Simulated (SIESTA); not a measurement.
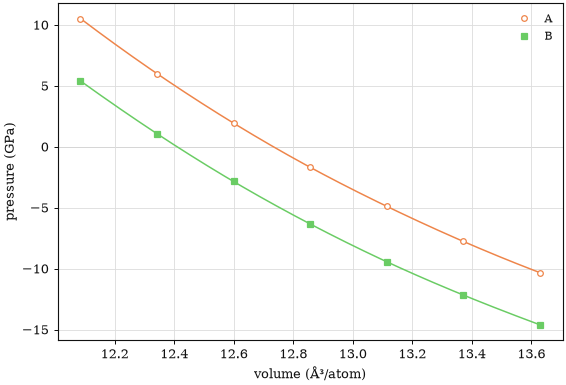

The figure shows the pressure against volume, with one curve for each functional, for BaTiO₃ (space group P4mm). The labels are replaced by letters. In alphabetical order the cases are: LDA; PBEsol.

Computed with SIESTA 5.4.2: DFT in numerical atomic orbitals with pseudopotentials, no spin polarisation; energies at scaled volumes of the given cell, shape and fractions fixed, counted from the fit's minimum, third-order Birch-Murnaghan fit. All runs: no spin polarisation.

- k mesh: 5×5×5
- occupations: Fermi–Dirac
- smearing width: 0.05 eV
- potentials: PseudoDojo 0.4 standard, converted to PSML, two zetas on semicore shells

### Which letter stands for which functional?

A: PBEsol; B: LDA.

Keep in mind: mulliken charges mean little with such far-reaching orbitals; the atomic fractions, and in a volume scan the shape, are frozen while scaling, which makes layered, chain and framework solids too stiff.

Timing: 16 timed runs behind this (inputs of 5 atoms) needed 99 s to 34 min of wall time each (median 4.4 min), on one thread of Arm Neoverse V1 or Intel Xeon at 2.5 GHz (Skylake/Cascade Lake). The hosts were shared, so the times are rough.
